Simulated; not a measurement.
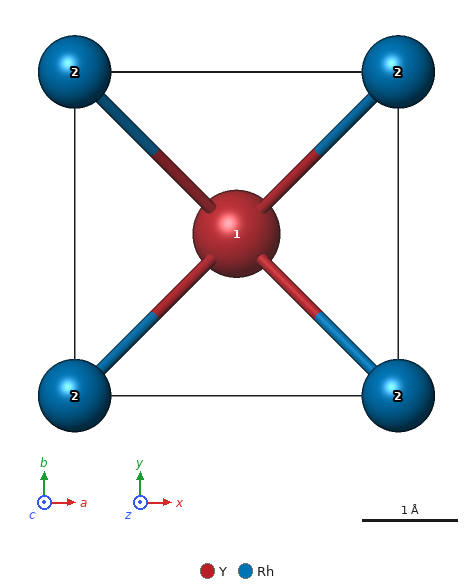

Energy scan for crystalline YRh (Pm-3m), in which the cell is strained equally along x and y and separately along z, with the atoms kept at their fractional coordinates. x, y and z are the Cartesian axes of the input. The picture shows the reference cell. Style: ball-and-stick. Shown: the cell of the calculation, along the c axis.

The calculation used an electronic-structure code, DFT PBEsol, scalar-relativistic, plane waves, PAW. Settings: plane-wave cutoff 420 eV; k-point mesh 14 × 14 × 14; occupations gaussian; smearing width 0.15 eV; no spin polarisation. Energies (free energies at the smearing named) are counted from the cell as listed in its source, which wasn't relaxed.

```
CELL_PARAMETERS angstrom
3.40700 0.00000 0.00000
0.00000 3.40700 0.00000
0.00000 0.00000 3.40700
ATOMIC_POSITIONS crystal
Y 0.50000 0.50000 0.50000
Rh 0.00000 0.00000 0.00000
```

Q: Predict the energy profile on a grid with rows −0.030, −0.015, 0.000, 0.015, 0.030 and columns −0.030, −0.015, 0.000, 0.015, 0.030 (strain along x and y; strain along z).

A: Rows: strain along x and y; columns: strain along z; values in meV/atom.

```csv
,−0.030,−0.015,0.000,0.015,0.030
−0.030,35.1,20.0,9.6,4.1,3.7
−0.015,8.9,1.2,−2.4,−2.0,2.7
0.000,−0.9,−2.6,0.0,6.2,15.9
0.015,4.4,7.6,15.3,26.9,41.5
0.030,23.8,30.9,42.7,58.6,77.7
```

In pairs of (strain along x and y; strain along z): the lowest computed point lies at (0.000, −0.015) (−2.6 meV/atom), the highest at (0.030, 0.030) (77.7 meV/atom). The valley is tilted: raising the in-plane strain is made harder by raising the strain along z. Over the ranges scanned the energy rises more along the first axis, the in-plane strain. The pressure runs from −10.5 GPa at (0.030, 0.030) to 9.9 GPa at (−0.030, −0.030).

As a map, interpolated between the computed points (dots):

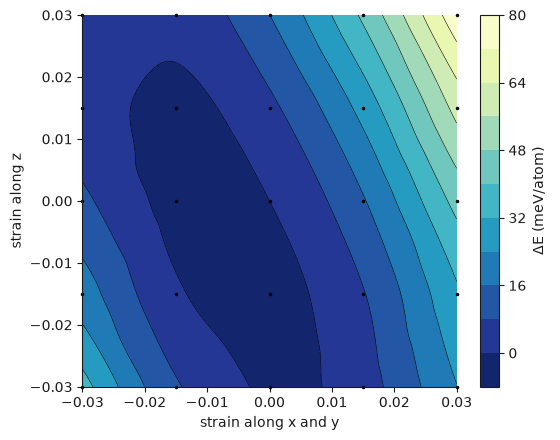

Cost: 24 of the runs behind this (PBEsol single point; inputs of 2 atoms) needed 4.1 to 14 s of wall time each (median 9.5 s), on one thread of Arm Neoverse V1. Launch command: `dft run input.yaml --threads 1 --pin off --max-ram 2560MiB --backend cpu --events-out ev --progress --plain --runs-dir out`. The hosts were shared, and the program was a development build.
